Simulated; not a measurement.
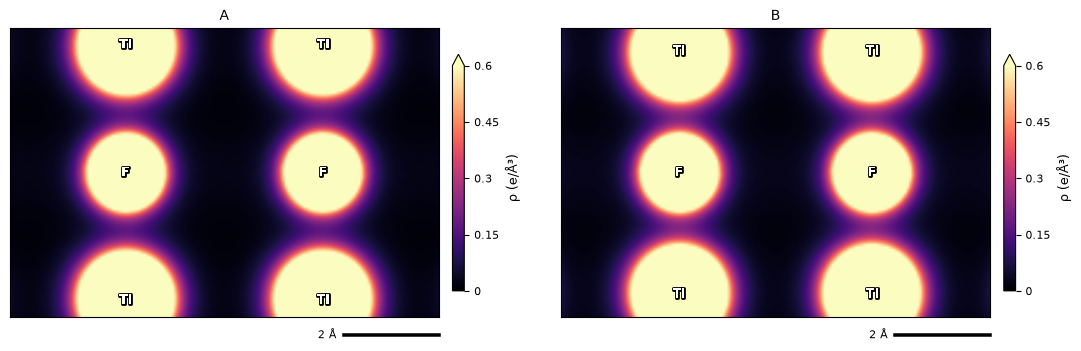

TlF. The valence pseudo-density of two cells that differ in size and shape, on the (011̄) plane of each (indices in the axes of the calculation cell), at one length scale and on one colour scale; one has 21.2 and the other 23.4 Å³ an atom.

Space group Fmmm.

Level of theory: DFT r2SCAN, scalar-relativistic, plane waves, PAW.

The density is the valence pseudo-density of a PAW calculation; it isn't the true density close to the nuclei.

The larger cell:

```cif
data_structure
_symmetry_space_group_name_H-M 'P 1'
_symmetry_Int_Tables_number 1
_cell_length_a 4.1721
_cell_length_b 4.0617
_cell_length_c 3.9269
_cell_angle_alpha 62.941
_cell_angle_beta 60.108
_cell_angle_gamma 56.950
_cell_volume 46.80
loop_
_atom_site_label
_atom_site_type_symbol
_atom_site_fract_x
_atom_site_fract_y
_atom_site_fract_z
_atom_site_occupancy
Tl1 Tl 0.00000 0.00000 0.00000 1
F1 F 0.50000 0.50000 0.50000 1
```

The smaller cell: a = 4.079 Å, b = 3.977 Å, c = 3.738 Å, α = 63.75°, β = 60.97°, γ = 55.27°.

Which panel shows the smaller cell, and what does the compression change?

Answer. Panel B is the smaller cell, by 9 % in volume. From the larger cell to the smaller, Tl–F goes from 2.69 to 2.56 Å, and the density at its midpoint from 0.2 to 0.25 e/Å³; the pressure goes from −1.9 to 2.7 GPa; the Kohn–Sham gap goes from 2.6 eV to 2.2 eV.

Of two timed runs behind this (r2SCAN single point; inputs of 2 atoms), the shorter took 7.4 s of wall time and the longer 9.5 s, on one thread of Arm Neoverse V2. Launch command: `dft run input.yaml --threads 1 --pin off --max-ram 2560MiB --backend cpu --events-out ev --progress --plain --runs-dir out`. The hosts were shared, so the times are rough. The program was a development build.
